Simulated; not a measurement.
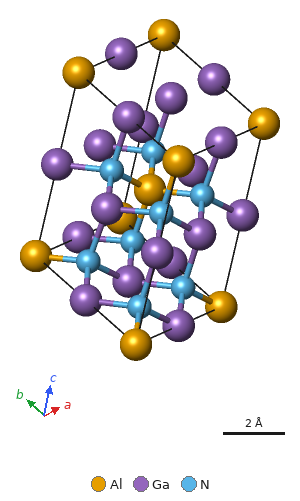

Starting frame of a dynamics run of a 16-atom cell of AlGa₃N₄ (set up in P-43m). The picture is a ball-and-stick view of the reduced simulation cell, seen from a free direction. Bonds to atoms that aren't drawn are left out. Lengths and directions refer to the drawn axes.

These are results of DFT PBE, scalar-relativistic, plane waves, PAW, not measurements.

Input
```yaml
crystal:
  lattice:
    - [-4.5305300734, 4.5305300734, 0.0]
    - [0.0, 4.5305300734, -4.5305300734]
    - [-4.5305300734, 0.0, -4.5305300734]
  atoms:
    - { symbol: Al, position: [0.5, 0.5, 0.5] }
    - { symbol: Al, position: [0.0, 0.0, 0.0] }
    - { symbol: Ga, position: [0.5, 0.0, 0.0] }
    - { symbol: Ga, position: [0.0, 0.5, 0.5] }
    - { symbol: Ga, position: [0.5, 0.5, 0.0] }
    - { symbol: Ga, position: [0.0, 0.0, 0.5] }
    - { symbol: Ga, position: [0.0, 0.5, 0.0] }
    - { symbol: Ga, position: [0.5, 0.0, 0.5] }
    - { symbol: "N", position: [0.62214279, 0.13357163, 0.62214279] }
    - { symbol: "N", position: [0.12214279, 0.63357163, 0.12214279] }
    - { symbol: "N", position: [0.62214279, 0.62214279, 0.62214279] }
    - { symbol: "N", position: [0.12214279, 0.12214279, 0.12214279] }
    - { symbol: "N", position: [0.13357163, 0.62214279, 0.62214279] }
    - { symbol: "N", position: [0.63357163, 0.12214279, 0.12214279] }
    - { symbol: "N", position: [0.62214279, 0.62214279, 0.13357163] }
    - { symbol: "N", position: [0.12214279, 0.12214279, 0.63357163] }
basis:
  ecutwfc: 420
kpoints:
  mp_grid: { grid: [2, 2, 2], shift: [0.5, 0.5, 0.5] }
hamiltonian:
  xc: pbe
scf:
  occupations: { method: fermi_dirac, width: 0.1034 }
  lower_state_search: "off"
  convergence: { dr2_threshold: 1.0e-07 }
output:
  forces: true
  stress: true
md:
  timestep: 2.0
  n_steps: 54
  ensemble: nvt_langevin
  temperature: 1200.0
  initial_velocities: maxwell_boltzmann
  seed: 99987
  friction: 0.02
```

Run as
```bash
dft run input.yaml --threads 4 --pin off --max-ram 5120MiB --backend cpu --events-out ev --progress --plain --runs-dir out
```

Predict how the run goes.

Answer. Over the second half the temperature averages 1091 K (spread ±248 K). The potential energy in the second half lies on average 143 meV per atom above the first frame. The mean pressure there is 1.3 GPa. In the second half of the run the atoms are, in the root-mean-square, this far from where they began (common drift taken out): Ga 0.19 Å, N 0.17 Å, Al 0.13 Å. The run lasts only 108 fs, too short to tell vibration from diffusion.

Along the run (each row but the first and the last is the mean over the interval that it begins):

| time (fs) | potential energy (meV/atom) | T (K) | p (GPa) |
| --- | --- | --- | --- |
| 0.0 | 0.0 | 1125 | -0.8 |
| 10.0 | 73.7 | 629 | 0.8 |
| 20.0 | 70.7 | 1026 | 0.7 |
| 30.0 | 116.5 | 1014 | 1.1 |
| 40.0 | 151.9 | 900 | 1.2 |
| 50.0 | 130.3 | 983 | 0.4 |
| 60.0 | 140.0 | 964 | 1.1 |
| 70.0 | 165.0 | 903 | 1.8 |
| 80.0 | 154.9 | 1126 | 1.6 |
| 90.0 | 161.2 | 956 | 1.5 |
| 100.0 | 107.7 | 1535 | 1.3 |

The paths of the atoms, magnified 3 times:

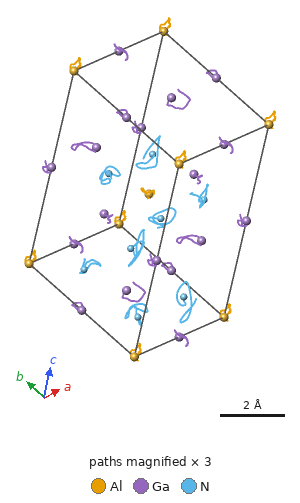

Run time: the PBE dynamics run behind this (16 atoms in its input) took 1.8 min of wall time on 4 threads of Intel Xeon Platinum 8488C (Sapphire Rapids), with a peak memory of 0.66 GiB. The host was shared with other jobs. The program was a development build.
